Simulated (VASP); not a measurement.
System: zincblende AlAs, space group F-43m, 2 atoms in the primitive cell; cubic a = 5.682 Å. Starting point: PBE, VASP PAW PBE potentials, release 64 (Al_GW, As_GW), no spin polarisation, no spin-orbit coupling, 4×4×4 k mesh, 500 eV cutoff, Gaussian smearing of 0.01 eV (VASP 6.6.1). Many-body step: G0W0 with GW iterations 1, cutoff of the response function 150 eV, frequency points 48 and empty bands 170.

In PBE the smallest gap over these k points is 1.43 eV, with direct gaps of 1.95 eV at Γ, 2.90 eV at L and 3.59 eV at X.

What does G0W0 give?

Over the k points that were corrected, the smallest gap goes from 1.43 eV in PBE (Γ to X) to 2.03 eV in G0W0 (Γ to X), a change of +0.60 eV (+42 %). Counted from the valence top, the lowest empty level moves by +1.01 eV at Γ, +0.83 eV at L and +0.60 eV at X; over the 8 points that were corrected the shifts run from +0.60 to +1.01 eV: a spread of 0.41 eV on a mean of 0.75 eV, so one scissor shift doesn't describe this level. The top filled level also moves against the valence top, by −0.09 eV at X. Down to 5.5 eV under the top, the filled levels keep their depth under the top to within 0.11 eV.

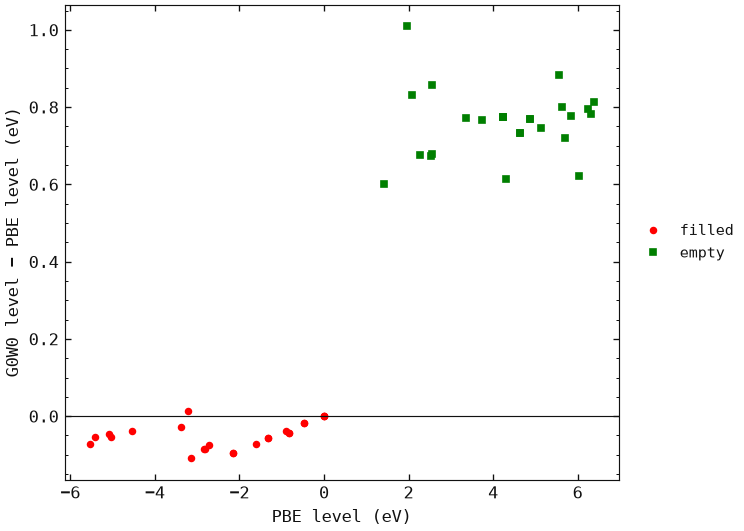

Change of each level from PBE to G0W0 against its PBE energy, both sets counted from their own valence top. Levels over 8 eV under the top or 5 eV above the conduction bottom aren't drawn.

```csv
k point,PBE direct gap (eV),G0W0 direct gap (eV)
Γ,1.95,2.96
L,2.90,3.78
X,3.59,4.29
```

The k mesh is coarse (spacing up to 0.48 Å⁻¹), so the values aren't converged. Bands, screening cutoff and mesh are small and nothing is extrapolated, so the quasiparticle values aren't converged. Spin-orbit coupling is left out, which matters for As. The cell was derived from a database entry in an earlier step, so it needn't be the measured one.

Run time: the VASP run behind this (2 atoms in its input) took 30 s of wall time on 4 MPI ranks of Intel Xeon 6975P-C (Granite Rapids). Command: `mpirun -np 4 vasp_std > vasp.out`. The host was shared, so the time is rough.
